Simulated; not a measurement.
# Bi (Im-3m): reference runs

Aim: a first look at Bi with PBE, on the cell as given and on a disturbed one.

Program: an electronic-structure code. These are calculated values, not measurements. Logs are shortened: lines on timing, memory, paths and dates and some standing lists are left out, and cuts for length are marked.

### Step 1. The crystal as given

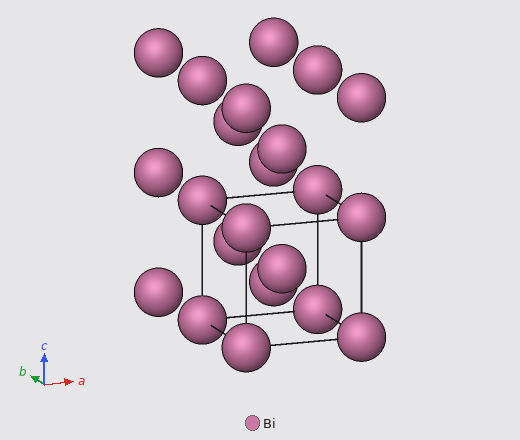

The structure, seen slightly off an axis (bismuth pink).

This isn't the form of Bi at room conditions, which is rhombohedral.

### Step 2. Single point, PBE

File input.yaml:

```yaml
crystal:
  lattice:
    - [-1.9814305318, 1.9814305318, 1.9814305318]
    - [1.9814305318, -1.9814305318, 1.9814305318]
    - [1.9814305318, 1.9814305318, -1.9814305318]
  atoms:
    - { symbol: Bi, position: [0.0, 0.0, 0.0] }
kpoints:
  mp_grid: { grid: [9, 9, 9] }
scf:
  occupations: { method: fermi_dirac, width: 0.05 }
hamiltonian:
  xc: pbe
  pseudopotentials: { kind: all_electron, lapw: { basis_error: 0.001 } }
output:
  forces: true
  stress: true
  eigenvalues: true
  populations: true
```

Potentials or basis: all-electron LAPW, scalar-relativistic.

On the command line:

```bash
$ dft run input.yaml --threads 1 --pin off --max-ram 2560MiB --backend cpu --events-out ev --progress --plain --runs-dir out
```

What it wrote:

```text
Warning: RAYON_NUM_THREADS=1 ignored (pool sized by the plan → 1); use --threads N
Bi: projections on atomic orbitals take those of the free atom 1s2 2s2 2p6 3s2 3p6 3d10 4s2 4p6 4d10 4f14 5s2 5p6 5d10 6s2 6p3, of charge +0.00 (hamiltonian.pseudopotentials.projection_atoms)
LAPW: plane waves up to 6.468 Å⁻¹, error target 1.0e-3 eV per atom; small_component_spin mean_spin; Bi in spheres of 1.716 Å, 37 of its electrons in bands, Dirac shells [] (how accurate: hamiltonian.pseudopotentials.lapw.basis_error, Limitations)
Engine: dft, aarch64-unknown-linux-gnu
Pseudopotentials: kind: all_electron
Pseudopotential: Bi, LAPW, valence charge 37, lapw/all_electron/scalar/gaussian/Bi, Koelling and Harmon's equation, gaussian nucleus
Functional definition: PBE
  parameter kappa = 0.804
  parameter beta = 0.06672455060314922
  exchange = pbe_x(kappa = kappa, mu = beta*pi^2/3)
  correlation = pbe_c(beta = beta)
Crystal: 1 atoms, lattice volume = 31.117 Å³
Basis set: ecut = 159.37278627052473 eV, 141 PW (Γ), exchange–correlation at level 2
Bands: 23, of which v1, the nominal top of the filled ones, is band 19 counted from 1 (18 counted from 0)
Symmetry: 48 space group operations
Space group: Im-3m (ITA 229), of the structure as read, at distance tolerance 3.1e-5 Å
k-points: 35 of 729
Non-local potential: Bi, projectors of the file, none
Initial density: superposition of atomic densities (chi_scale 0.1, normalization cell)
Initial wavefunctions: plane waves of lowest kinetic energy (no species holds an atomic orbital)
Functional: x = pbe(κ = 0.804, μ = 0.2195149727645171), c = pbe(β = 0.06672455060314922)
iter 1 solved again at ethr=1.17e-5 eV; its pass at ethr=1.00e-1 eV (dr2=4.33e-3 eV) is discarded
SCF iter   1: F=—  HF=-585705.864374 eV  |F-HF|=—  |Δ(HF+E_count)|=         —  Δρ=4.70e-3  dr2=4.38e-3  ethr=1.17e-5  ⟨swp⟩=3.7  Hψ=5321  notcnv=0
preconditioner: auto → Kerker (q_TF=auto, 2.808 Å⁻¹)  [metal: Δε(μ)=0.032 eV  Ē_g=23.996 eV  σ=0.050 eV  W_gap=0.15  n_scr=12 (ndim 8)  ℏωp=25.8 eV  f_vac=0.000  D(μ)=0.55/eV (n_scr^D=0)]
SCF iter   2: F=—  HF=-585705.859768 eV  |F-HF|=—  |Δ(HF+E_count)|=   4.61e-3  Δρ=3.02e-3  dr2=2.04e-3  ethr=1.17e-5  ⟨swp⟩=2.0  Hψ=2334  notcnv=0
SCF iter   3: F=—  HF=-585705.860339 eV  |F-HF|=—  |Δ(HF+E_count)|=   5.71e-4  Δρ=1.57e-3  dr2=6.81e-4  ethr=5.51e-6  ⟨swp⟩=2.0  Hψ=2333  notcnv=0
SCF iter   4: F=—  HF=-585705.860567 eV  |F-HF|=—  |Δ(HF+E_count)|=   2.28e-4  Δρ=7.83e-4  dr2=2.06e-4  ethr=1.84e-6  ⟨swp⟩=2.0  Hψ=2333  notcnv=0
SCF iter   5: F=—  HF=-585705.860712 eV  |F-HF|=—  |Δ(HF+E_count)|=   1.45e-4  Δρ=2.55e-4  dr2=2.91e-5  ethr=5.56e-7  ⟨swp⟩=2.9  Hψ=2382  notcnv=0
SCF iter   6: F=—  HF=-585705.860721 eV  |F-HF|=—  |Δ(HF+E_count)|=   9.02e-6  Δρ=8.75e-5  dr2=2.96e-6  ethr=7.87e-8  ⟨swp⟩=2.9  Hψ=2386  notcnv=0
iter 7 solved again at ethr=6.82e-10 eV; its pass at ethr=8.01e-9 eV (dr2=2.53e-7 eV) is discarded
SCF iter   7: F=—  HF=-585705.860721 eV  |F-HF|=—  |Δ(HF+E_count)|=   3.92e-7  Δρ=2.52e-5  dr2=2.53e-7  ethr=6.82e-10  ⟨swp⟩=2.0  Hψ=3966  notcnv=0
SCF iter   8: F=-585705.860722 eV  HF=-585705.860722 eV  |F-HF|=1.20e-8  |Δ(HF+E_count)|=   1.14e-7  Δρ=6.60e-6  dr2=1.15e-8  ethr=6.82e-10  ⟨swp⟩=2.9  Hψ=2379  notcnv=0
SCF 1 converged in 8 iterations: F = -585705.860722 eV  dr2 = 1.15e-8
SCF converged after 8 iterations
Free energy (F): -585705.860722 eV
Harris-Foulkes:  -585705.860722 eV  (|F-HF|=1.20e-8)
Internal energy: -585705.856616 eV  (E = F + TS)
E sigma→0 (E₀):  -585705.858669 eV
Entropy (-TS):   -0.004106 eV (-4.106 meV/atom)
Fermi energy:    15.897755 eV
--- Per-component energies (eV) ---
  E_band       = -2605.795161
  E_kinetic    = 678034.642939
  E_xc         = -10805.676366
  E_electrostatic = -1252934.823189  (all electrons and nuclei)
  E_smearing   = -0.004106  (= −TS)
  E_closure    = 0.000000  (closes the sum)
  E_atoms      = -585702.106902  (free atoms, spherical and without spin; not in F)
  Σ components = -585705.860722   (vs F -585705.860722, Δ=0.00e0)
  Basis errors (estimates in eV, not in F): energy 2.5e-4 per atom: plane waves 2.4e-4 (1.3e-4 summed), levels above the bands 7.9e-93, relativity 6.0e-9, radial functions 4.0e-6, core shells 7.6e-10; eigenvalues (radial functions only) 2.6e-5; not estimated: angular momenta, meshes, grids; target (lapw.basis_error) 1.0e-3; muffin-tin radii Bi 1.716 Å
--- Forces (eV/Å), atoms counted from 1 ---
  atom   1  Bi    -0.00000000    -0.00000000    -0.00000000
  max |Σ_I F_I| component: 1.56e-31 eV/Å
--- Stress (GPa, compression-positive) ---
        0.882383       0.000000      -0.000000
        0.000000       0.882383       0.000000
       -0.000000       0.000000       0.882383
  P = ⅓ Tr σ = 0.8824 GPa (8.824 kbar)
--- Band table (eV; the first three rows and the last of 35) ---
  k-point 0: bands = ["-137.4639", "-132.5911", "-132.5911", "-132.5911", "-132.5910", "-132.5910", "-132.5910", "-132.5908", "-75.7175", "-75.7175", "-75.7175", "-7.1706", "-7.1706", "-7.1706", "-7.0421", "-7.0421", "2.3629", "20.9954", "20.9954", "20.9954", "25.0238", "26.3305", "26.3305"]
  k-point 1: bands = ["-137.4639", "-132.5911", "-132.5911", "-132.5911", "-132.5910", "-132.5910", "-132.5910", "-132.5908", "-75.7177", "-75.7176", "-75.7175", "-7.1752", "-7.1627", "-7.1463", "-7.0474", "-7.0430", "2.5877", "18.9865", "20.3530", "20.7934", "24.6740", "25.4233", "26.0786"]
  k-point 2: bands = ["-137.4639", "-132.5911", "-132.5911", "-132.5911", "-132.5910", "-132.5910", "-132.5910", "-132.5908", "-75.7182", "-75.7178", "-75.7175", "-7.1869", "-7.1469", "-7.0844", "-7.0574", "-7.0453", "3.2457", "15.8659", "19.1374", "20.2738", "23.2308", "24.4494", "26.2415"]
  k-point 34: bands = ["-137.4639", "-132.5911", "-132.5911", "-132.5911", "-132.5910", "-132.5910", "-132.5910", "-132.5908", "-75.7189", "-75.7189", "-75.7189", "-7.1770", "-7.1726", "-6.9858", "-6.9858", "-6.9841", "7.3292", "13.8967", "14.2061", "14.2061", "19.4934", "20.1071", "30.8795"]
--- Löwdin populations: 1 site ---
  site symbol       q [e]
     0     Bi     82.9638
  spilling = 0.000436 (of n_electrons = 83.000000)
```

It took 4.8 s on 1 thread of Arm Neoverse V1, shared host; peak memory 0.24 GiB.

What came out:

```
Free energy            : -585705.8607 eV
Pressure               : 0.9 GPa
Band gap on the k mesh : none (metal or under the smearing width)
```

Levels at points of the mesh, in eV from the Fermi level:
```tsv
k point	band 14	band 15	band 16	band 17	band 18	band 19	band 20	band 21	band 22	band 23
(0.00, 0.00, 0.00)	-23.07	-22.94	-22.94	-13.53	5.10	5.10	5.10	9.13	10.43	10.43
```

Caveat: spin-orbit coupling is left out, which moves the levels of the heavy elements.

### Step 3. Single point, PBE (cell strained at random at fixed volume)

File input.yaml:

```yaml
crystal:
  lattice:
    - [-2.051092, 1.932264, 1.963721]
    - [2.009132, -1.95414, 1.943637]
    - [2.069958, 1.973006, -1.985597]
  atoms:
    - { symbol: Bi, position: [-0.013777, -0.017305, -0.019666] }
kpoints:
  mp_grid: { grid: [9, 9, 9] }
scf:
  occupations: { method: fermi_dirac, width: 0.05 }
hamiltonian:
  xc: pbe
  pseudopotentials: { kind: all_electron, lapw: { basis_error: 0.001 } }
output:
  forces: true
  stress: true
  eigenvalues: true
  populations: true
```

Potentials or basis: all-electron LAPW, scalar-relativistic.

On the command line:

```bash
$ dft run input.yaml --threads 1 --pin off --max-ram 2560MiB --backend cpu --events-out ev --progress --plain --runs-dir out
```

What it wrote:

```text
Warning: RAYON_NUM_THREADS=1 ignored (pool sized by the plan → 1); use --threads N
Bi: projections on atomic orbitals take those of the free atom 1s2 2s2 2p6 3s2 3p6 3d10 4s2 4p6 4d10 4f14 5s2 5p6 5d10 6s2 6p3, of charge +0.00 (hamiltonian.pseudopotentials.projection_atoms)
LAPW: plane waves up to 6.529 Å⁻¹, error target 1.0e-3 eV per atom; small_component_spin mean_spin; Bi in spheres of 1.704 Å, 37 of its electrons in bands, Dirac shells [] (how accurate: hamiltonian.pseudopotentials.lapw.basis_error, Limitations)
[... 8 set-up lines as earlier in the session ...]
Crystal: 1 atoms, lattice volume = 31.117 Å³
Basis set: ecut = 162.42743055880518 eV, 143 PW (Γ), exchange–correlation at level 2
Bands: 23, of which v1, the nominal top of the filled ones, is band 19 counted from 1 (18 counted from 0)
Symmetry: 2 space group operations
Space group: P-1 (ITA 2), of the structure as read, at distance tolerance 3.1e-5 Å
k-points: 365 of 729
[... 4 set-up lines as earlier in the session ...]
iter 1 solved again at ethr=1.28e-5 eV; its pass at ethr=1.00e-1 eV (dr2=4.72e-3 eV) is discarded
SCF iter   1: F=—  HF=-585705.858809 eV  |F-HF|=—  |Δ(HF+E_count)|=         —  Δρ=4.80e-3  dr2=4.77e-3  ethr=1.28e-5  ⟨swp⟩=3.7  Hψ=55130  notcnv=0
preconditioner: auto → Kerker (q_TF=auto, 2.808 Å⁻¹)  [metal: Δε(μ)=0.021 eV  Ē_g=23.981 eV  σ=0.050 eV  W_gap=0.11  n_scr=12 (ndim 8)  ℏωp=25.8 eV  f_vac=0.000  D(μ)=0.64/eV (n_scr^D=0)]
SCF iter   2: F=—  HF=-585705.854092 eV  |F-HF|=—  |Δ(HF+E_count)|=   4.72e-3  Δρ=3.08e-3  dr2=2.22e-3  ethr=1.28e-5  ⟨swp⟩=2.0  Hψ=24327  notcnv=0
SCF iter   3: F=—  HF=-585705.854621 eV  |F-HF|=—  |Δ(HF+E_count)|=   5.29e-4  Δρ=1.62e-3  dr2=7.56e-4  ethr=6.01e-6  ⟨swp⟩=2.0  Hψ=24322  notcnv=0
SCF iter   4: F=—  HF=-585705.854841 eV  |F-HF|=—  |Δ(HF+E_count)|=   2.20e-4  Δρ=8.08e-4  dr2=2.32e-4  ethr=2.04e-6  ⟨swp⟩=2.0  Hψ=24322  notcnv=0
SCF iter   5: F=—  HF=-585705.854990 eV  |F-HF|=—  |Δ(HF+E_count)|=   1.49e-4  Δρ=2.62e-4  dr2=3.22e-5  ethr=6.28e-7  ⟨swp⟩=2.9  Hψ=24843  notcnv=0
SCF iter   6: F=—  HF=-585705.854998 eV  |F-HF|=—  |Δ(HF+E_count)|=   7.40e-6  Δρ=9.44e-5  dr2=3.30e-6  ethr=8.70e-8  ⟨swp⟩=2.9  Hψ=24835  notcnv=0
iter 7 solved again at ethr=6.72e-10 eV; its pass at ethr=8.93e-9 eV (dr2=2.49e-7 eV) is discarded
SCF iter   7: F=—  HF=-585705.854998 eV  |F-HF|=—  |Δ(HF+E_count)|=   5.91e-7  Δρ=2.55e-5  dr2=2.49e-7  ethr=6.72e-10  ⟨swp⟩=2.0  Hψ=41344  notcnv=0
SCF iter   8: F=-585705.854999 eV  HF=-585705.854999 eV  |F-HF|=1.21e-8  |Δ(HF+E_count)|=   1.22e-7  Δρ=6.80e-6  dr2=1.26e-8  ethr=6.72e-10  ⟨swp⟩=2.9  Hψ=24857  notcnv=0
SCF 1 converged in 8 iterations: F = -585705.854999 eV  dr2 = 1.26e-8
SCF converged after 8 iterations
Free energy (F): -585705.854999 eV
Harris-Foulkes:  -585705.854999 eV  (|F-HF|=1.21e-8)
Internal energy: -585705.850154 eV  (E = F + TS)
E sigma→0 (E₀):  -585705.852576 eV
Entropy (-TS):   -0.004845 eV (-4.845 meV/atom)
Fermi energy:    15.918294 eV
--- Per-component energies (eV) ---
  E_band       = -2605.862884
  E_kinetic    = 678034.653446
  E_xc         = -10805.677062
  E_electrostatic = -1252934.826538  (all electrons and nuclei)
  E_smearing   = -0.004845  (= −TS)
  E_closure    = 0.000000  (closes the sum)
  E_atoms      = -585702.106902  (free atoms, spherical and without spin; not in F)
  Σ components = -585705.854999   (vs F -585705.854999, Δ=0.00e0)
  Basis errors (estimates in eV, not in F): energy 2.5e-4 per atom: plane waves 2.4e-4 (1.3e-4 summed), levels above the bands 4.6e-92, relativity 1.2e-8, radial functions 3.5e-6, core shells 9.8e-10; eigenvalues (radial functions only) 2.3e-5; not estimated: angular momenta, meshes, grids; target (lapw.basis_error) 1.0e-3; muffin-tin radii Bi 1.704 Å
--- Forces (eV/Å), atoms counted from 1 ---
  atom   1  Bi     0.00000000     0.00000000     0.00000000
  max |Σ_I F_I| component: 0.00e0 eV/Å
--- Stress (GPa, compression-positive) ---
        0.199851      -0.114679       0.421424
       -0.114679       1.272273       0.110131
        0.421424       0.110131       1.262575
  P = ⅓ Tr σ = 0.9116 GPa (9.116 kbar)
--- Band table (eV; the first three rows and the last of 365) ---
  k-point 0: bands = ["-137.4659", "-132.5935", "-132.5934", "-132.5930", "-132.5929", "-132.5925", "-132.5924", "-132.5923", "-75.7208", "-75.7201", "-75.7179", "-7.1856", "-7.1785", "-7.1530", "-7.0515", "-7.0386", "2.3596", "20.7366", "21.0650", "21.1428", "24.9688", "26.0177", "26.4756"]
  k-point 1: bands = ["-137.4659", "-132.5935", "-132.5934", "-132.5930", "-132.5929", "-132.5925", "-132.5924", "-132.5923", "-75.7209", "-75.7201", "-75.7180", "-7.1814", "-7.1727", "-7.1364", "-7.0550", "-7.0412", "2.5786", "18.8463", "20.4146", "20.8732", "24.6871", "25.6363", "26.1144"]
  k-point 2: bands = ["-137.4659", "-132.5935", "-132.5934", "-132.5930", "-132.5929", "-132.5925", "-132.5924", "-132.5923", "-75.7213", "-75.7201", "-75.7183", "-7.1912", "-7.1521", "-7.0828", "-7.0632", "-7.0456", "3.2187", "15.7352", "19.2727", "20.4104", "23.3812", "24.6906", "26.1482"]
  k-point 364: bands = ["-137.4659", "-132.5935", "-132.5934", "-132.5930", "-132.5929", "-132.5925", "-132.5924", "-132.5923", "-75.7218", "-75.7208", "-75.7181", "-7.1846", "-7.1480", "-7.0566", "-7.0501", "-7.0136", "4.6395", "13.1080", "16.3791", "17.2312", "24.8772", "26.0811", "28.1406"]
--- Löwdin populations: 1 site ---
  site symbol       q [e]
     0     Bi     82.9633
  spilling = 0.000442 (of n_electrons = 83.000000)
```

Wall time 38 s (1 thread of Arm Neoverse V1, shared host); peak memory 0.52 GiB.

What came out:

```
Free energy            : -585705.8550 eV
Pressure               : 0.9 GPa
Band gap on the k mesh : none (metal or under the smearing width)
```

Levels at points of the mesh, in eV from the Fermi level:
```csv
k point,band 16,band 17,band 18,band 19,band 20,band 21,band 22,band 23
"(0.00, 0.00, 0.00)",-22.96,-13.56,4.82,5.15,5.22,9.05,10.10,10.56
```

Caveat: spin-orbit coupling is left out, which moves the levels of the heavy elements.
